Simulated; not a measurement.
**Run report: In₁₈P₁₉ (charge +2), geometry relaxation (part 3 of 3)**

The same run, continued: In₁₈P₁₉ (defect cell, 37 atoms in the cell, total charge +2); DFT PBE, scalar-relativistic, plane waves, PAW, spin-polarised; cutoff 420 eV, 2×2×2 k-mesh, Gaussian smearing of 0.01 eV, collinear spins. The structure derives from a Materials Project entry. It belongs to a series of runs on one base structure; here: P interstitial, charge +2, atoms relaxed at the host's cell.

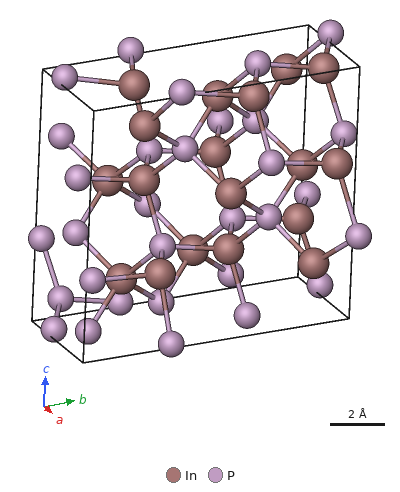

The geometry at step 3 of the log (ball-and-stick view of the cell of the calculation, seen slightly off an axis).

## File populations.tsv
```
# site	symbol	l	j	q_up	q_dn
# orbitals = lowdin
# n_electrons = 327.000000
# spilling = 0.002793
0	In	0_5S	-	0.515809	0.515972
0	In	1_5P	-	0.814464	0.813606
0	In	2_4D	-	4.990396	4.990368
1	In	0_5S	-	0.515875	0.515802
1	In	1_5P	-	0.814854	0.813622
1	In	2_4D	-	4.990384	4.990358
2	In	0_5S	-	0.536409	0.532703
2	In	1_5P	-	0.790411	0.786035
2	In	2_4D	-	4.990894	4.990705
3	In	0_5S	-	0.536421	0.532699
3	In	1_5P	-	0.790357	0.785981
3	In	2_4D	-	4.990894	4.990704
4	In	0_5S	-	0.515910	0.515836
4	In	1_5P	-	0.814888	0.813653
4	In	2_4D	-	4.990388	4.990361
5	In	0_5S	-	0.565021	0.544959
5	In	1_5P	-	0.786866	0.766939
5	In	2_4D	-	4.991292	4.991319
6	In	0_5S	-	0.536998	0.533898
6	In	1_5P	-	0.789272	0.785463
6	In	2_4D	-	4.990875	4.990807
7	In	0_5S	-	0.566306	0.544200
7	In	1_5P	-	0.791354	0.765739
7	In	2_4D	-	4.991290	4.991347
8	In	0_5S	-	0.565170	0.545017
8	In	1_5P	-	0.786899	0.766921
8	In	2_4D	-	4.991300	4.991327
9	In	0_5S	-	0.515675	0.515786
9	In	1_5P	-	0.810799	0.811011
9	In	2_4D	-	4.990289	4.990243
10	In	0_5S	-	0.515142	0.515258
10	In	1_5P	-	0.814663	0.813513
10	In	2_4D	-	4.990341	4.990304
11	In	0_5S	-	0.515670	0.515779
11	In	1_5P	-	0.810829	0.811038
11	In	2_4D	-	4.990288	4.990242
12	In	0_5S	-	0.525332	0.524760
12	In	1_5P	-	0.808878	0.808918
12	In	2_4D	-	4.991004	4.990819
13	In	0_5S	-	0.515649	0.515625
13	In	1_5P	-	0.810891	0.810979
13	In	2_4D	-	4.990275	4.990238
14	In	0_5S	-	0.515438	0.515430
14	In	1_5P	-	0.814304	0.813371
14	In	2_4D	-	4.990338	4.990320
15	In	0_5S	-	0.524810	0.523911
15	In	1_5P	-	0.809841	0.808656
15	In	2_4D	-	4.991034	4.990760
16	In	0_5S	-	0.515132	0.515248
16	In	1_5P	-	0.814681	0.813526
16	In	2_4D	-	4.990340	4.990304
17	In	0_5S	-	0.524795	0.523889
17	In	1_5P	-	0.809858	0.808670
17	In	2_4D	-	4.991031	4.990757
18	P	0_3S	-	0.710509	0.710558
18	P	1_3P	-	1.905358	1.903379
19	P	0_3S	-	0.710533	0.710370
19	P	1_3P	-	1.906463	1.903128
20	P	0_3S	-	0.709383	0.708743
20	P	1_3P	-	1.907409	1.898910
21	P	0_3S	-	0.709347	0.708703
21	P	1_3P	-	1.907441	1.898929
22	P	0_3S	-	0.710581	0.710417
22	P	1_3P	-	1.906431	1.903091
23	P	0_3S	-	0.715057	0.713469
23	P	1_3P	-	1.899614	1.894551
24	P	0_3S	-	0.709719	0.709309
24	P	1_3P	-	1.905016	1.899624
25	P	0_3S	-	0.714693	0.713493
25	P	1_3P	-	1.898624	1.894960
26	P	0_3S	-	0.715012	0.713421
26	P	1_3P	-	1.899656	1.894577
27	P	0_3S	-	0.709429	0.709335
27	P	1_3P	-	1.905778	1.898485
28	P	0_3S	-	0.716476	0.714412
28	P	1_3P	-	1.895258	1.891459
29	P	0_3S	-	0.709468	0.709376
29	P	1_3P	-	1.905737	1.898466
30	P	0_3S	-	0.746448	0.739375
30	P	1_3P	-	1.842934	1.828996
31	P	0_3S	-	0.709841	0.709860
31	P	1_3P	-	1.902855	1.899522
32	P	0_3S	-	0.716709	0.715281
32	P	1_3P	-	1.893707	1.891799
33	P	0_3S	-	0.747927	0.741050
33	P	1_3P	-	1.841723	1.827162
34	P	0_3S	-	0.716441	0.714362
34	P	1_3P	-	1.895303	1.891492
35	P	0_3S	-	0.747648	0.740762
35	P	1_3P	-	1.841876	1.827367
36	P	0_3S	-	0.851842	0.840833
36	P	1_3P	-	1.609980	1.445386
```

## Trajectory as extended XYZ (Å, eV, eV/Å), 3 of the 6 frames kept, from step=1 to step=6
```
37
Lattice="6.3094 -3.6427 6.9051 0.0000 7.2855 6.9051 -6.3094 -3.6427 6.9051" Properties=species:S:1:pos:R:3:forces:R:3 step=1 energy=-115138.98687
In   -0.0068   -2.4215   10.3582    0.0027   0.0100   0.0759
In   -2.1037    1.2106   10.3577    0.0001  -0.0055   0.0599
In    4.0771   -2.3575   10.4621   -0.2827   0.1048   0.1854
In   -4.0905   -2.3574   10.4625    0.2463   0.1310   0.1814
In    2.0893    1.2103   10.3577    0.0004  -0.0061   0.0497
In    2.1029    1.2180   17.2083   -0.2000  -0.1413   0.0347
In   -0.0066    4.7164   10.4616   -0.0065  -0.1742   0.0724
In   -0.0067   -2.4344   17.2095    0.0032   0.2464   0.0981
In   -2.1152    1.2174   17.2089    0.1972  -0.1325   0.1811
In   -2.1261   -1.2236    6.8875    0.0016   0.0277   0.0243
In    2.0881   -1.2101   13.8240   -0.0478  -0.0006  -0.0652
In    2.1126   -1.2237    6.8872   -0.1478   0.1256   0.0889
In   -0.0154   -4.8823   13.6799    0.1763   0.5759  -0.1330
In   -0.0067    2.4466    6.8872    0.0024  -0.0357   0.0101
In   -0.0069    2.4199   13.8236   -0.0165  -0.0730  -0.0779
In    4.1606    2.4404   13.6946   -0.0714  -0.1791  -0.3348
In   -2.1013   -1.2098   13.8245    0.0486   0.0186  -0.0833
In   -4.2085    2.4211   13.6762    0.2715  -0.1643  -0.2197
P    -0.0068   -2.3969   12.9335    0.0054  -0.2165   0.1059
P    -2.0815    1.1976   12.9331   -0.0597   0.0371   0.0513
P    -2.1185    1.2189    6.0962    0.0470  -0.0415  -0.0475
P     2.1052    1.2191    6.0965   -0.0598  -0.0293  -0.0402
P     2.0676    1.1975   12.9331   -0.0026   0.0257   0.0302
P    -4.1980   -2.4270    5.9592    0.1150   0.0855   0.1361
P    -0.0069   -2.4377    6.0956    0.0044   0.0740  -0.0636
P    -0.0129    4.8418    5.9769   -0.1215  -0.0557   0.0398
P     4.1795   -2.3939    5.9939   -0.1487  -0.2104  -0.2209
P    -2.0700   -1.1914    9.4664   -0.0650  -0.0225  -0.0703
P    -4.2032    2.4229    9.4870    0.0751  -0.0443  -0.0660
P     2.0563   -1.1914    9.4662    0.0483  -0.0188  -0.0539
P    -0.0134    2.1835    2.5376    0.0644   0.1606  -0.1586
P    -0.0070    2.3831    9.4661    0.0003   0.0761  -0.0645
P    -0.0065   -4.8457    9.4867    0.0027   0.1054  -0.0739
P    -1.9286   -1.0908    2.4911   -0.0235  -0.1122   0.0824
P     4.1893    2.4225    9.4874   -0.0777  -0.0390  -0.0427
P     1.9147   -1.0923    2.5009    0.0324  -0.1120  -0.0337
P    -0.0014   -0.0018    1.7126   -0.0143   0.0099   0.3423
37
Lattice="6.3094 -3.6427 6.9051 0.0000 7.2855 6.9051 -6.3094 -3.6427 6.9051" Properties=species:S:1:pos:R:3:forces:R:3 step=3 energy=-115139.09870
In   -0.0076   -2.4096   10.3629   -0.0013  -0.0060   0.0004
In   -2.0932    1.2076   10.3563    0.0001   0.0016   0.0063
In    4.0486   -2.3439   10.4600   -0.0349   0.0095   0.0024
In   -4.0627   -2.3437   10.4631    0.0268   0.0113  -0.0018
In    2.0773    1.2070   10.3541    0.0006   0.0022   0.0108
In    2.0475    1.1864   17.2492   -0.0116  -0.0040   0.0237
In   -0.0074    4.6921   10.4522   -0.0033  -0.0132  -0.0036
In   -0.0063   -2.3676   17.2387   -0.0035   0.0039   0.0224
In   -2.0594    1.1844   17.2423    0.0093   0.0004   0.0409
In   -2.1185   -1.2177    6.8784   -0.0019  -0.0140  -0.0297
In    2.0880   -1.2133   13.8041   -0.0019   0.0167   0.0029
In    2.1020   -1.2176    6.8758   -0.0037  -0.0082  -0.0211
In   -0.0121   -4.8240   13.6846    0.0170  -0.0211   0.0587
In   -0.0091    2.4370    6.8695   -0.0031   0.0020  -0.0218
In   -0.0096    2.4233   13.7999    0.0073  -0.0006   0.0066
In    4.1549    2.4060   13.6803    0.0479   0.0139   0.0126
In   -2.1025   -1.2122   13.8031    0.0015   0.0071   0.0089
In   -4.1797    2.4027   13.6757   -0.0283   0.0226   0.0381
P    -0.0072   -2.3966   12.9329   -0.0048   0.0169  -0.0256
P    -2.0754    1.1925   12.9253    0.0050  -0.0056  -0.0168
P    -2.1176    1.2149    6.0819    0.0033   0.0030  -0.0005
P     2.1007    1.2169    6.0841    0.0022  -0.0018  -0.0022
P     2.0562    1.1916   12.9232   -0.0112  -0.0084  -0.0112
P    -4.2000   -2.4212    6.0050   -0.0086  -0.0100  -0.0161
P    -0.0087   -2.4305    6.0757   -0.0014  -0.0012   0.0052
P    -0.0116    4.8388    5.9961   -0.0090   0.0138  -0.0155
P     4.1816   -2.4204    6.0001   -0.0017  -0.0225  -0.0235
P    -2.0624   -1.1848    9.4472    0.0032  -0.0003   0.0129
P    -4.1860    2.4164    9.4682   -0.0106   0.0077   0.0032
P     2.0465   -1.1853    9.4460    0.0027  -0.0016   0.0053
P    -0.0078    2.2289    2.5398    0.0046   0.0365  -0.0570
P    -0.0081    2.3789    9.4400   -0.0004  -0.0044   0.0105
P    -0.0059   -4.8243    9.4658   -0.0010  -0.0112   0.0008
P    -1.9541   -1.1155    2.5114   -0.0008  -0.0107  -0.0228
P     4.1718    2.4142    9.4678    0.0117   0.0050  -0.0053
P     1.9373   -1.1146    2.5142    0.0087  -0.0138  -0.0410
P    -0.0055    0.0018    1.8163   -0.0090  -0.0155   0.0431
37
Lattice="6.3094 -3.6427 6.9051 0.0000 7.2855 6.9051 -6.3094 -3.6427 6.9051" Properties=species:S:1:pos:R:3:forces:R:3 step=6 energy=-115139.10275
In   -0.0082   -2.4109   10.3582    0.0011  -0.0076  -0.0042
In   -2.0966    1.2089   10.3536    0.0011   0.0025  -0.0006
In    4.0374   -2.3359   10.4527   -0.0082  -0.0091   0.0022
In   -4.0536   -2.3368   10.4527    0.0070  -0.0045   0.0026
In    2.0806    1.2092   10.3533   -0.0036   0.0000   0.0008
In    2.0357    1.1794   17.2602   -0.0016   0.0070   0.0005
In   -0.0076    4.6781   10.4474   -0.0049  -0.0009   0.0029
In   -0.0085   -2.3684   17.2446    0.0032   0.0071   0.0003
In   -2.0536    1.1801   17.2595    0.0068   0.0072   0.0014
In   -2.1191   -1.2190    6.8624    0.0019  -0.0042  -0.0080
In    2.0843   -1.2071   13.8013    0.0028   0.0041  -0.0007
In    2.1028   -1.2190    6.8618   -0.0035  -0.0053  -0.0041
In   -0.0085   -4.8180   13.7064    0.0017  -0.0060  -0.0089
In   -0.0081    2.4338    6.8554   -0.0019  -0.0003   0.0024
In   -0.0084    2.4175   13.7991    0.0016   0.0039   0.0012
In    4.1677    2.4066   13.6908   -0.0023   0.0024   0.0105
In   -2.1011   -1.2071   13.8011   -0.0006   0.0036  -0.0010
In   -4.1841    2.4061   13.6912    0.0008   0.0050   0.0050
P    -0.0082   -2.3944   12.9267   -0.0007   0.0006   0.0032
P    -2.0799    1.1970   12.9218   -0.0013  -0.0014  -0.0002
P    -2.1217    1.2171    6.0740    0.0002   0.0020   0.0015
P     2.1051    1.2171    6.0739    0.0005   0.0015   0.0008
P     2.0633    1.1970   12.9219    0.0017  -0.0004  -0.0017
P    -4.2074   -2.4230    6.0098   -0.0017  -0.0009   0.0054
P    -0.0083   -2.4359    6.0702    0.0007  -0.0005   0.0017
P    -0.0083    4.8412    5.9981    0.0001  -0.0020  -0.0042
P     4.1909   -2.4229    6.0094    0.0009  -0.0003   0.0026
P    -2.0565   -1.1808    9.4351   -0.0021   0.0016   0.0004
P    -4.1906    2.4175    9.4664   -0.0037  -0.0077  -0.0003
P     2.0400   -1.1807    9.4348    0.0022   0.0030   0.0002
P    -0.0082    2.2416    2.5415    0.0010   0.0064   0.0033
P    -0.0082    2.3702    9.4301    0.0011  -0.0015  -0.0007
P    -0.0081   -4.8272    9.4654   -0.0028  -0.0013   0.0008
P    -1.9635   -1.1225    2.5209    0.0188   0.0068  -0.0134
P     4.1744    2.4178    9.4661    0.0012  -0.0062  -0.0008
P     1.9463   -1.1226    2.5205   -0.0112   0.0056  -0.0106
P    -0.0082   -0.0055    1.8531   -0.0061  -0.0104   0.0097
```

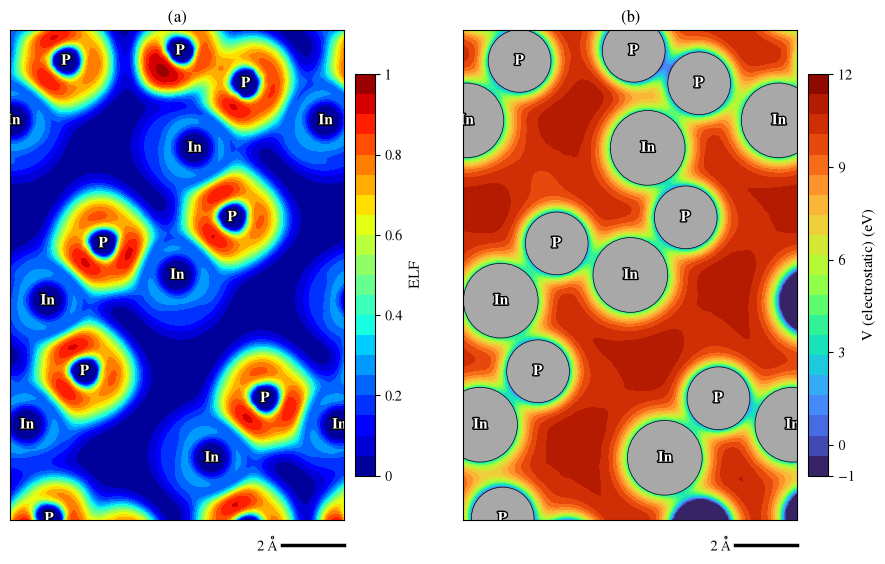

(a) ELF; (b) electrostatic potential energy of an electron on the (101̄) plane of the calculation cell. Grey discs, where drawn, cover atomic cores. The section cuts through In and P sites. P–P (2.35 Å): the ELF peaks at about 0.85 between the atoms (localised, shared-pair bonding). In–P (2.53 Å): the ELF is about 0.55 at the midpoint. In–P (2.57 Å): the ELF is about 0.55 at the midpoint. In–P (2.65 Å): the ELF is about 0.50 at the midpoint. In–P (2.82 Å): the ELF peaks at about 0.85 in the valence shell of P, 0.9 Å from its nucleus, and drops to about 0.20 between the two atoms. Outside the cores the potential energy rises away from the atoms and is highest about 2.4 Å from the nearest atoms; outside the discs it spans about 12 eV, and its zero is arbitrary. The fields are those of the smooth PAW valence density.

The run was set up as follows.

## Input file
```yaml
crystal:
  lattice:
    - [6.3094134886, -3.6427415761, 6.9050500627]
    - [0.0, 7.2854831521, 6.9050500627]
    - [-6.3094134886, -3.6427415761, 6.9050500627]
  atoms:
    - { symbol: In, position: [0.6102844715, 0.2784467426, 0.6113607811] }
    - { symbol: In, position: [0.2779103053, 0.6107832496, 0.6113280644] }
    - { symbol: In, position: [0.9360006984, 0.2893192881, 0.2898149118] }
    - { symbol: In, position: [0.2887690722, 0.2893463467, 0.9370861018] }
    - { symbol: In, position: [0.6102006211, 0.6107577352, 0.2790625176] }
    - { symbol: In, position: [0.9416385499, 0.9421644682, 0.6083355931] }
    - { symbol: In, position: [0.2887057456, 0.9366013055, 0.2897551761] }
    - { symbol: In, position: [0.9416249068, 0.6080057746, 0.9426796766] }
    - { symbol: In, position: [0.6074183309, 0.9421406096, 0.9426611816] }
    - { symbol: In, position: [0.2199770435, 0.2205208615, 0.5569539119] }
    - { symbol: In, position: [0.8881831522, 0.5566063875, 0.5572292252] }
    - { symbol: In, position: [0.5558743769, 0.2204980184, 0.221045945] }
    - { symbol: In, position: [0.8825388622, 0.2136220064, 0.8849783787], spin: 0.1 }
    - { symbol: In, position: [0.2200003287, 0.5563496527, 0.2210622737] }
    - { symbol: In, position: [0.5560586956, 0.8887520729, 0.5571505006] }
    - { symbol: In, position: [0.8791431221, 0.8844062276, 0.2197229855], spin: 0.1 }
    - { symbol: In, position: [0.5561868712, 0.5566596639, 0.8892353443] }
    - { symbol: In, position: [0.2159223891, 0.8817506178, 0.8829382622], spin: 0.1 }
    - { symbol: P, position: [0.7334783232, 0.4050162994, 0.7345613955] }
    - { symbol: P, position: [0.4045879248, 0.73392265, 0.7344851457] }
    - { symbol: P, position: [0.0706365347, 0.4058198752, 0.4064007285] }
    - { symbol: P, position: [0.4053564445, 0.4058559586, 0.0716916597] }
    - { symbol: P, position: [0.7333884955, 0.733909235, 0.4056877326] }
    - { symbol: P, position: [0.0660383786, 0.0655926421, 0.7313963037], spin: 0.1 }
    - { symbol: P, position: [0.4052420977, 0.071196824, 0.4063356183] }
    - { symbol: P, position: [0.0659773046, 0.7315789313, 0.0680248336], spin: 0.1 }
    - { symbol: P, position: [0.7300906441, 0.0702863381, 0.0676622929], spin: 0.1 }
    - { symbol: P, position: [0.347449194, 0.347960462, 0.6755277648] }
    - { symbol: P, position: [0.0140251495, 0.6796859575, 0.6802057192] }
    - { symbol: P, position: [0.6744346759, 0.3479454234, 0.3485244086] }
    - { symbol: P, position: [0.02153715, 0.3223048202, 0.0236612791], spin: 0.1 }
    - { symbol: P, position: [0.3473823839, 0.6750317198, 0.348487031] }
    - { symbol: P, position: [0.6791448404, 0.0145506984, 0.6801779102] }
    - { symbol: P, position: [0.0173312815, 0.0204372847, 0.3229955115], spin: 0.1 }
    - { symbol: P, position: [0.6791425473, 0.6796663171, 0.0151716656] }
    - { symbol: P, position: [0.3224339557, 0.0207734672, 0.0189696062], spin: 0.1 }
    - { symbol: P, position: [0.0826426917, 0.0825098734, 0.0828662221], spin: 0.1 }
  host:
    lattice:
      - [4.2062756591, 0.0, 0.0]
      - [-2.1031378295, 3.6427415761, 0.0]
      - [0.0, 0.0, 6.9050500627]
    atoms:
      - { symbol: In, position: [0.6666666667, 0.3333333333, 0.5001684392] }
      - { symbol: In, position: [0.3333333333, 0.6666666667, 0.0001684392] }
      - { symbol: P, position: [0.6666666667, 0.3333333333, 0.8748325608] }
      - { symbol: P, position: [0.3333333333, 0.6666666667, 0.3748325608] }
total_charge: 2
basis:
  ecutwfc: 420
  xc_grid: 2
kpoints:
  mp_grid: { grid: [2, 2, 2], shift: [0.5, 0.5, 0.5] }
hamiltonian:
  xc: pbe
scf:
  occupations: { method: gaussian, width: 0.01 }
output:
  forces: true
  stress: false
  eigenvalues: true
  populations: true
  charged_corrections:
    defect_position: [0.05952381, 0.05952381, 0.05952381]
    epsilon: [[13.8952, 0.0, 0.0], [0.0, 13.8952, 0.0], [0.0, 0.0, 14.9082]]
  write_density: true
  write_potential: true
  elf: true
  volumetric_format: npy
magnetization:
  spin_polarized: true
relax:
  adjacent_minimum: "off"
  f_tol: 0.025
  max_steps: 45
```

Command:
```bash
dft run input.yaml --threads 4 --pin off --max-ram 10240MiB --backend cpu --events-out ev --progress --plain --runs-dir out
```

## Results in brief

```csv
quantity,value
outcome,converged
electrons treated,327
free energy,−115139.1028 eV
Fermi energy,7.112 eV
gap on the k-point mesh,none (metallic)
net moment of the cell,0.50 μB
integrated absolute moment,0.54 μB
final volume,952.22 Å³
largest force (length of the vector) at the end,0.024 eV/Å
hardware,"4 threads of Arm Neoverse V1, 24 GiB of memory available, shared host"
wall time,11 min (CPU time 43 min)
peak memory,3.9 GiB
```

## Notes

The cell is charged and computed with a neutralising background, so its energy and pressure depend on the cell and aren't those of a real crystal.
